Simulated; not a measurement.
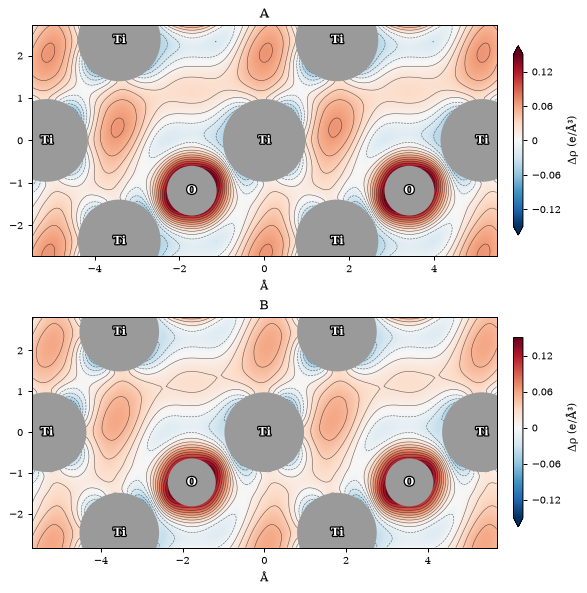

Ti₆O: deformation density on the (010) plane of the conventional cell at two volumes, with the same fractional coordinates and one colour scale. Grey discs cover the cores.

Space group P-31m; not relaxed (largest force 0.6 eV/Å). Effective Hubbard U: 4.0 eV on Ti d.

These are results of DFT PBE+U, scalar-relativistic, plane waves, PAW, not measurements.

**Which panel is the larger cell, by how much, and what changes?**

B is the larger cell: B has 112 % of the volume of A.
- From A to B, Ti–Ti goes from 2.92 to 3.03 Å, and Δρ at its midpoint from −0.02 to −0.017 e/Å³.
- The pressure is 5.1 GPa in A and −8.1 GPa in B.
- Bader charges in A: Ti +0.25 and O −1.53 e; in B: Ti +0.26 and O −1.54 e.
- The rearranged charge is 0.23 e an atom in A and 0.24 e in B.
- The scaled cell isn't relaxed: forces reach 0.4 eV/Å.

Run times: 99 s (base cell) and 85 s (scaled cell), on 2 threads of Arm Neoverse N1 (shared host).
